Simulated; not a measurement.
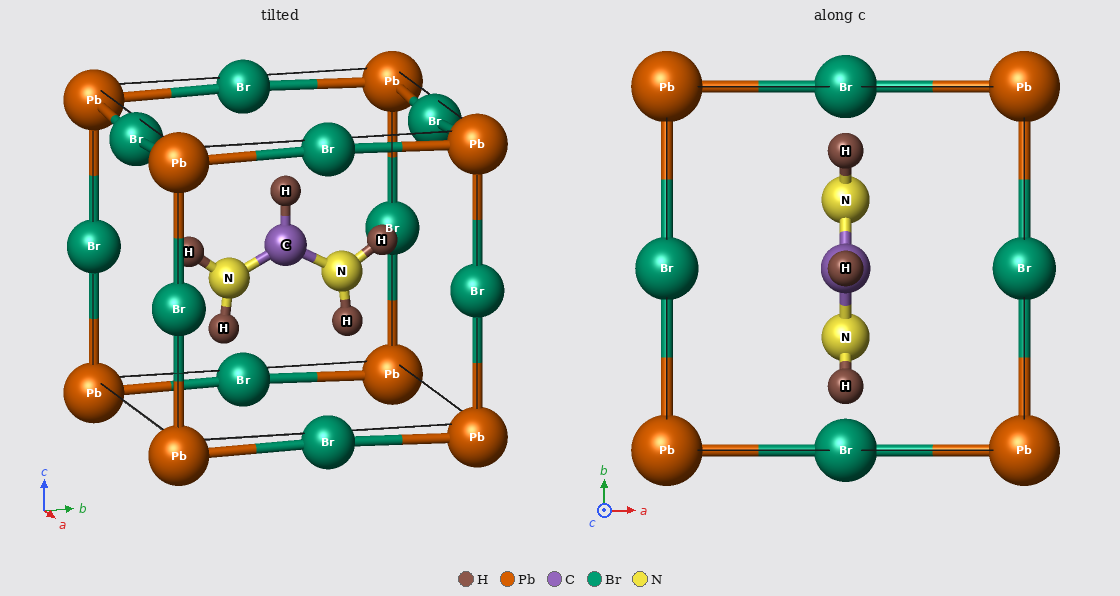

An orthographic ball-and-stick view of the structure, slightly off an axis and along the c axis. The wireframe shows the conventional unit cell.

H₅PbCBr₃N₂, space group Pmm2 (No. 25), a = 6.011 Å, b = 6.117 Å, c = 5.902 Å, α = 90.00°, β = 90.00°, γ = 90.00°. Its origin is a structure listed in the Materials Project. Earlier steps of the study may have refined or changed the cell and positions. It was the input of a calculation with the program.

This one geometry was computed with an electronic-structure code (DFT, plane waves, PAW) at five levels of theory: r2SCAN, HSE06, PBE with spin-orbit coupling, PBE and PBE0.

Q: How does the band gap change with the level of theory?

A: PBE with spin-orbit coupling: a gap of 0.57 eV, direct; PBE: a gap of 1.68 eV, direct; r2SCAN: a gap of 2.05 eV, direct; HSE06: a gap of 2.31 eV, direct; PBE0: a gap of 2.94 eV, direct.

Q: Collect the results in a table.

A:
| level | cutoff (eV) | k-mesh of the run's cell | gap (eV) | pressure (GPa) |
| --- | --- | --- | --- | --- |
| r2SCAN | 500 | 4×4×4 | 2.05 | 0.5 |
| HSE06 | 420 | 4×4×4 | 2.31 | 0.7 |
| PBE with spin-orbit coupling | 420 | 4×4×4 | 0.57 | 2.0 |
| PBE | 420 | 4×4×4 | 1.68 | 2.0 |
| PBE0 | 420 | 4×4×4 | 2.94 | 0.7 |

Gaps are taken on the k-mesh, the band path or extra points of each run.

Timing: 5 timed runs behind this (inputs of 12 atoms) needed 27 s to 1.8 min of wall time each (median 38 s), on one NVIDIA H100 GPU, with 2 threads of AMD EPYC 7R13 (Zen 3). For example: r2SCAN single point, 27 s; PBE band structure, 38 s; PBE0 single point, 79 s; HSE06 single point, 1.8 min. The times give a sense of scale, and aren't a controlled comparison. The hosts were shared, so the times are rough. The program was a development build.
